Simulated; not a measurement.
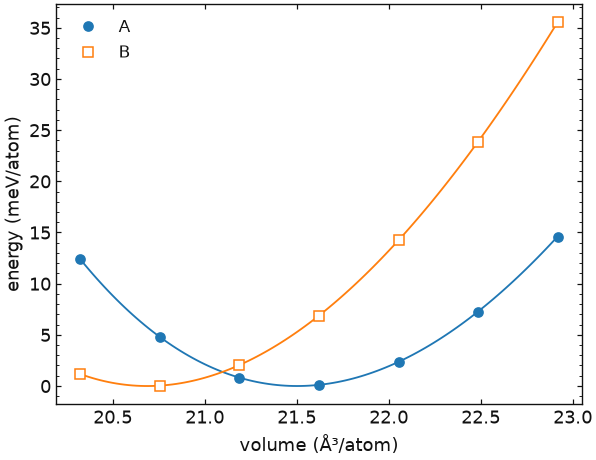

The figure compares two calculations of the energy against volume, each curve from its own zero. The first is for Mg₂Ge, space group Fm-3m (No. 225).

The cell holds 3 atoms.

How it was computed, with an electronic-structure code: plane-wave DFT, no spin polarisation; energies at scaled volumes of the given cell, shape and fractions fixed, counted from the fit's minimum, third-order Birch-Murnaghan fit. Level: r2SCAN.

k mesh 7×7×7; occupations Fermi–Dirac; smearing width 0.05 eV; potentials built-in PAW; wave cutoff 500 eV; density cutoff 2000 eV.

In the second, the level changes from r2SCAN to LDA. The second calculation uses wave cutoff 420.0 eV.

> Which of A and B is the second calculation, and what did the change do?

B. The equilibrium volume falls from 21.50 to 20.69 Å³/atom (−3.8 %) and the bulk modulus hardly changes (55.9 and 56.6 GPa).

V0 and the bulk modulus come from third-order Birch–Murnaghan fits.

Timing: 16 timed runs behind this (inputs of 3 atoms) took 1.4 to 30 s of wall time each (median 4.2 s), on 2 threads of Arm Neoverse N1. The hosts were shared, and the program was a development build.
